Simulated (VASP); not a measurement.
## TlSbTe₂: 7 runs along one coordinate

System: TlSbTe₂ (4 atoms in the cell).
Method: Kohn-Sham DFT of a periodic cell, PBE, VASP PAW PBE potentials, recommended, no spin polarisation (VASP 6.6.1).

The 7 runs differ only in the geometry, by an even scaling of the cell at fixed fractional positions. The structure derives from an entry of the Crystallography Open Database.

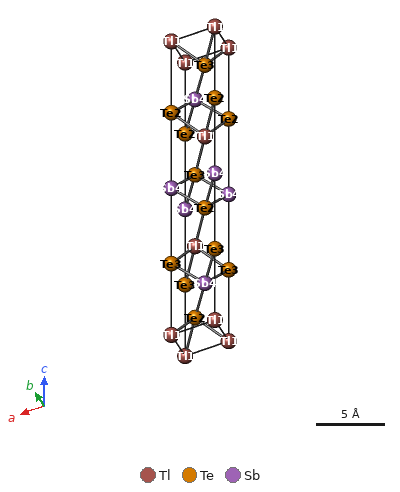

Figure 1. The structure of run 4 (ball-and-stick view of the cell 3 times as large as that of the calculation, set on its symmetry axes, seen at an oblique angle; atoms are numbered from 1 in the order of the input).

### INCAR of run 4
```
SYSTEM = TlSbTe2
  PREC = Accurate
  ENCUT = 520
  EDIFF = 1E-7
  ISMEAR = -1
  SIGMA = 0.05
  LREAL = .FALSE.
  LASPH = .TRUE.
  NELM = 60
  ALGO = Normal
  ISIF = 2
  LWAVE = .FALSE.
  LCHARG = .FALSE.
  GGA = PE
  NBANDS = 23
```

### KPOINTS of run 4
```
Automatic mesh
0
G
  7 7 7
  0 0 0
```

### POSCAR of run 4
```
TlSbTe2
1.0
    2.2125000000      1.2773874706      7.7676666667
   -2.2125000000      1.2773874706      7.7676666667
    0.0000000000     -2.5547749412      7.7676666667
Tl Te Sb
1 2 1
Direct
    0.0000000000      0.0000000000      0.0000000000
    0.7570000000      0.7570000000      0.7570000000
    0.2430000000      0.2430000000      0.2430000000
    0.5000000000      0.5000000000      0.5000000000
```

Command:
```bash
cat potpaw_PBE.64/Tl_d/POTCAR potpaw_PBE.64/Te/POTCAR potpaw_PBE.64/Sb/POTCAR > POTCAR
mpirun -np 1 vasp_std > vasp.out
```

Lattice vectors (Å) and fractional positions of run 4:
```
   2.212500    1.277387    7.767667
  -2.212500    1.277387    7.767667
   0.000000   -2.554775    7.767667
Tl  0.000000  0.000000  0.000000
Te  0.757000  0.757000  0.757000
Te  0.243000  0.243000  0.243000
Sb  0.500000  0.500000  0.500000
```

Run 2 has the same physical settings and fractional positions; its lattice vectors (Å) are:
```
   2.182598    1.260123    7.662685
  -2.182598    1.260123    7.662685
   0.000000   -2.520247    7.662685
```

### Results, with one run withheld

| run | volume per atom (Å³) | free energy per atom, from the lowest run given (meV) | pressure (GPa) | gap on the mesh (eV) |
| --- | --- | --- | --- | --- |
| 1 | 30.954 | 39.59 | 4.49 | 0.12 |
| 2 | 31.613 | ? | ? | ? |
| 3 | 32.271 | 11.92 | 2.28 | 0.03 |
| 4 | 32.930 | 4.42 | 1.34 | 0.01 |
| 5 | 33.588 | 0.58 | 0.50 | 0.05 |
| 6 | 34.247 | 0.00 | −0.25 | 0.09 |
| 7 | 34.905 | 2.36 | −0.92 | 0.12 |

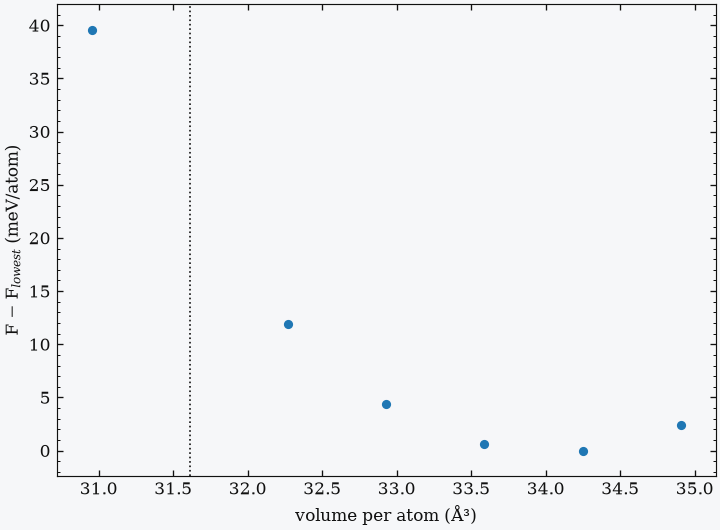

Figure 2. Free energy per atom of the runs given; the dotted line marks run 2.

Estimate the energy of run 2 from the others.

A cubic polynomial in V^(−2/3) (the Birch–Murnaghan form), fitted to the 6 runs given, misses them by under 0.01 meV per atom. With x = V^(−2/3) − 0.09699 Å⁻², it reads F = 3.051 + 3608.7 x + 1.0231e+06 x² + 3.1984e+06 x³ (meV per atom). At run 2 it gives 23.47 meV per atom, and the run itself gives 23.49. The slope of the fit gives a pressure −dF/dV of 3.34 GPa there, and the run prints 3.33 GPa. The fit has its minimum at 34.038 Å³ per atom, where V d²F/dV² gives 38.2 GPa. Cell shape and fractional positions are held, so this is the stiffness under even scaling; the relaxed bulk modulus wasn't computed. The gap on the mesh lies between 0.01 eV (run 4) and 0.12 eV (run 7); run 2 has 0.07 eV. These are gaps of this functional on this mesh, which can miss the band edges; they aren't the measured gap.

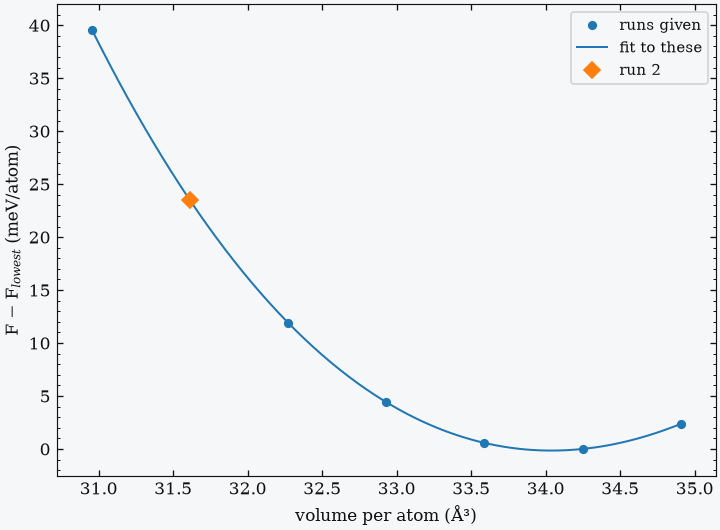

Figure 3. The fit and the withheld run.

### OSZICAR and lines of OUTCAR (run 2)
```
N       E                     dE             d eps       ncg     rms          rms(c)
DAV:   1     0.141698818458E+03    0.14170E+03   -0.12260E+04  2032   0.108E+03
DAV:   2    -0.598892444182E+01   -0.14769E+03   -0.14062E+03  2481   0.211E+02
DAV:   3    -0.134635845907E+02   -0.74747E+01   -0.73417E+01  2528   0.439E+01
DAV:   4    -0.135805782524E+02   -0.11699E+00   -0.11696E+00  2446   0.615E+00
DAV:   5    -0.135819653250E+02   -0.13871E-02   -0.13871E-02  2460   0.693E-01    0.730E+00
DAV:   6    -0.134414334515E+02    0.14053E+00   -0.26975E-01  2426   0.260E+00    0.484E+00
DAV:   7    -0.134471848924E+02   -0.57514E-02   -0.12312E-01  2283   0.189E+00    0.904E-01
DAV:   8    -0.134460138603E+02    0.11710E-02   -0.13077E-02  2115   0.673E-01    0.460E-01
DAV:   9    -0.134462219333E+02   -0.20807E-03   -0.22374E-03  2262   0.293E-01    0.110E-01
DAV:  10    -0.134463321866E+02   -0.11025E-03   -0.29262E-04  2318   0.852E-02    0.353E-02
DAV:  11    -0.134463544090E+02   -0.22222E-04   -0.30782E-05  2301   0.310E-02    0.172E-02
DAV:  12    -0.134463601135E+02   -0.57045E-05   -0.60544E-06  2276   0.132E-02    0.669E-03
DAV:  13    -0.134463601452E+02   -0.31650E-07   -0.53073E-07  2321   0.409E-03
   1 F= -.13446360E+02 E0= -.13445990E+02  d E =-.739538E-03
[... from OUTCAR:]
  free energy    TOTEN  =       -13.44636015 eV
  energy without entropy =      -13.44562061  energy(sigma->0) =      -13.44599038
 E-fermi :   6.6283     XC(G=0):  -9.4056     alpha+bet :-11.1728
  free  energy   TOTEN  =       -13.4463601452 eV
  energy  without entropy=      -13.4456206074  energy(sigma->0) =      -13.44599038
```

Notes: Spin–orbit coupling is left out, which matters for Tl.

Wall-clock times with 4 atoms in the input: PBE equation of state (6 runs), 4 to 7 min each; PBE single point, 6.2 min. They ran on one MPI rank of Intel Xeon Platinum 8488C (Sapphire Rapids). The times give a sense of scale, and aren't a controlled comparison. The hosts were shared, so the times are rough.
